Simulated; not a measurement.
MoWS4: single-point calculation (part 1 of 3)

The run: single-point calculation of MoWS4 (P3m1, 6 atoms in the cell). Method and program: DFT PBE+U, scalar-relativistic, plane waves, PAW, Ueff = 3 eV on Mo atom 1 d; Ueff = 3 eV on W atom 6 d, spin-polarised.

The structure derives from a Materials Project entry. It belongs to a series of runs on one base structure; here: random orbitals: harmonics, high filling. Figures and captions count atoms from 1; the log counts them from 0 in places.

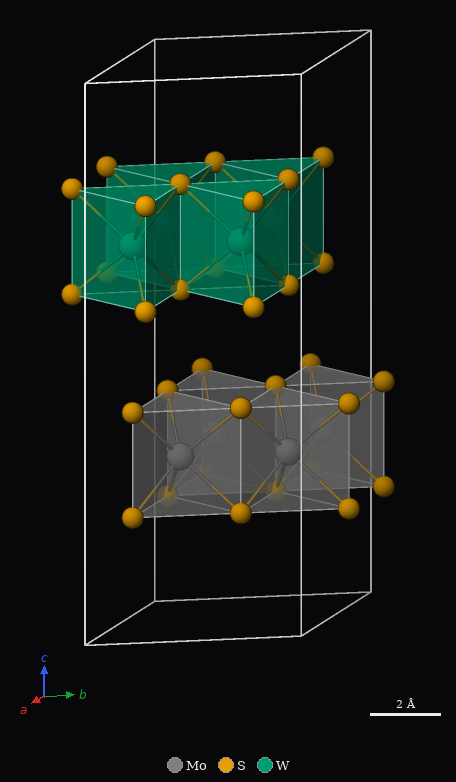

**Figure 1.** The input geometry (polyhedral view of the 2 × 2 repeat of the cell, with the vacuum cut short, seen slightly off an axis; polyhedra are completed across the faces of the cell).

**Key numbers**

| quantity | value |
| --- | --- |
| outcome | converged |
| space group (tolerance 0.01 Å) | P3m1 (156) |
| electrons treated | 52 |
| free energy | −18946.8018 eV |
| Fermi energy | 4.351 eV |
| gap on the k-point mesh | 1.38 eV |
| net moment of the cell | 0.00 μB |
| integrated absolute moment | 0.00 μB |
| pressure | 0.93 GPa |
| largest force (length of the vector) | 0.278 eV/Å |
| hardware | 4 threads of Intel Xeon (Sapphire Rapids), 16 GiB of memory available, shared host |
| wall time | 13 s (CPU time 51 s) |
| peak memory | 0.72 GiB |

**Notes**

The program warns: some starting moments were not kept; the typed occupations were not kept; the occupation matrices lower the symmetry; the exchange-correlation potential is rough where the density is thin. Spin–orbit coupling is left out, which matters for W.

**Input**
```yaml
crystal:
  lattice:
    - [3.18488881, 0.0, 0.0]
    - [-1.5924444, 2.75819462, 0.0]
    - [0.0, 0.0, 21.61407786]
  atoms:
    - { symbol: Mo, position: [0.3333333333, 0.6666666667, 0.15108382], spin: 3.0 }
    - { symbol: S, position: [0.3333333333, 0.6666666667, 0.52289728] }
    - { symbol: S, position: [0.6666666667, 0.3333333333, 0.07936176] }
    - { symbol: S, position: [0.6666666667, 0.3333333333, 0.22283273] }
    - { symbol: S, position: [0.3333333333, 0.6666666667, 0.37864326] }
    - { symbol: W, position: [0.6666666667, 0.3333333333, 0.45078614], spin: -1.0 }
basis:
  ecutwfc: 420
  ecutrho_ratio: 4
kpoints:
  mp_grid: { grid: [7, 7, 1] }
hamiltonian:
  xc: pbe
  hubbard:
    sites:
      - { site: 0, l: d, u_eff: 3.0, starting_ns: [{ spin: up, occupation_matrix: s0up }, { spin: down, occupation_matrix: s0down }] }
      - { site: 5, l: d, u_eff: 3.0, starting_ns: [{ spin: up, occupation_matrix: s5up }, { spin: down, occupation_matrix: s5down }] }
    occupation_matrices:
      s0up:
        matrix:
          - [0.97, 0.0, 0.0, 0.0, 0.0]
          - [0.0, 0.97, 0.0, 0.0, 0.0]
          - [0.0, 0.0, 0.02, 0.0, 0.0]
          - [0.0, 0.0, 0.0, 0.02, 0.0]
          - [0.0, 0.0, 0.0, 0.0, 0.97]
      s0down:
        matrix:
          - [0.02, 0.0, 0.0, 0.0, 0.0]
          - [0.0, 0.02, 0.0, 0.0, 0.0]
          - [0.0, 0.0, 0.02, 0.0, 0.0]
          - [0.0, 0.0, 0.0, 0.02, 0.0]
          - [0.0, 0.0, 0.0, 0.0, 0.02]
      s5up:
        matrix:
          - [0.02, 0.0, 0.0, 0.0, 0.0]
          - [0.0, 0.02, 0.0, 0.0, 0.0]
          - [0.0, 0.0, 0.02, 0.0, 0.0]
          - [0.0, 0.0, 0.0, 0.02, 0.0]
          - [0.0, 0.0, 0.0, 0.0, 0.02]
      s5down:
        matrix:
          - [0.02, 0.0, 0.0, 0.0, 0.0]
          - [0.0, 0.02, 0.0, 0.0, 0.0]
          - [0.0, 0.0, 0.02, 0.0, 0.0]
          - [0.0, 0.0, 0.0, 0.97, 0.0]
          - [0.0, 0.0, 0.0, 0.0, 0.02]
    ns_hold: { iters: 5 }
scf:
  occupations: { method: gaussian, width: 0.05 }
  lower_state_search: "off"
  max_iter: 150
output:
  forces: true
  stress: true
  eigenvalues: true
  populations: true
  hubbard: { sites: [{ site: 0, l: d }, { site: 5, l: d }] }
  write_density: true
  write_potential: true
  elf: true
  volumetric_format: npy
magnetization:
  spin_polarized: true
```

Launch command:
```bash
dft run input.yaml --threads 4 --pin off --max-ram 6144MiB --backend cpu --events-out ev --progress --plain --runs-dir out
```

**Output**
```
Warning: crystal.symmetry: narrowed to the stabiliser of the occupation matrices — unitary ops 6 → 2; lowered by the specified shells (site 0, l: d), (site 5, l: d); largest admitted image defect 3.4e-9, smallest excluded 7.1e-1 — at a splitting's scale: the group the occupation matrices' own texture admits
Mo: projections on atomic orbitals take those of the free atom [Ar 3d10] 4s2 4p6 4d5 5s1, of charge +0.00 (hamiltonian.pseudopotentials.projection_atoms); the dataset's partial waves leave at most 6.0e-6 of an orbital's norm unspanned inside its sphere
S: projections on atomic orbitals take those of the free atom [Ne] 3s2 3p4, of charge +0.00 (hamiltonian.pseudopotentials.projection_atoms); the dataset's partial waves leave at most 1.6e-7 of an orbital's norm unspanned inside its sphere
W: projections on atomic orbitals take those of the free atom [Kr 4d10 4f14] 5s2 5p6 5d4 6s2, of charge +0.00 (hamiltonian.pseudopotentials.projection_atoms); the dataset's partial waves leave at most 6.5e-5 of an orbital's norm unspanned inside its sphere
Engine: dft, x86_64-unknown-linux-gnu
Pseudopotentials: kind: paw
Pseudopotential: Mo, paw, valence charge 14, recommended cutoff 420 eV (normal), Mo.paw
Pseudopotential: S, paw, valence charge 6, recommended cutoff 420 eV (normal), S.paw
Pseudopotential: W, paw, valence charge 14, recommended cutoff 420 eV (normal), W.paw
Functional definition: PBE
  parameter kappa = 0.804
  parameter beta = 0.06672455060314922
  exchange = pbe_x(kappa = kappa, mu = beta*pi^2/3)
  correlation = pbe_c(beta = beta)
Crystal: 6 atoms, lattice volume = 189.870 Å³
Basis set: ecut = 420 eV, 3721 PW (Γ), exchange–correlation on 48×48×300 points (8 copies of the dense FFT grid, shifted against one another)
Bands: 34, of which v1, the nominal top of the filled ones, is band 26 counted from 1 (25 counted from 0)
Symmetry: 2 space group operations
k-points: 16 of 49 (time reversal used)
Non-local potential: Mo, projectors of the file, l = 0: 3, l = 1: 2, l = 2: 2, l = 3: 1
Non-local potential: S, projectors of the file, l = 0: 2, l = 1: 2, l = 2: 2
Non-local potential: W, projectors of the file, l = 0: 3, l = 1: 2, l = 2: 2, l = 3: 1
PAW form: soft (Blöchl's): semilocal exchange-correlation on the pseudo side does not see the compensation charge
PAW one-centre angular grid: Mo, 590 points (default); XC on 64 Gauss nodes
PAW one-centre angular grid: S, 110 points (default); XC on 64 Gauss nodes
PAW one-centre angular grid: W, 590 points (default); XC on 64 Gauss nodes
Starting moments: Σ|m| = 4 μB on 2 of 6 sites
Initial wavefunctions: pseudopotential atomic-orbital guess
Functional: x = pbe(κ = 0.804, μ = 0.2195149727645171), c = pbe(β = 0.06672455060314922)
```
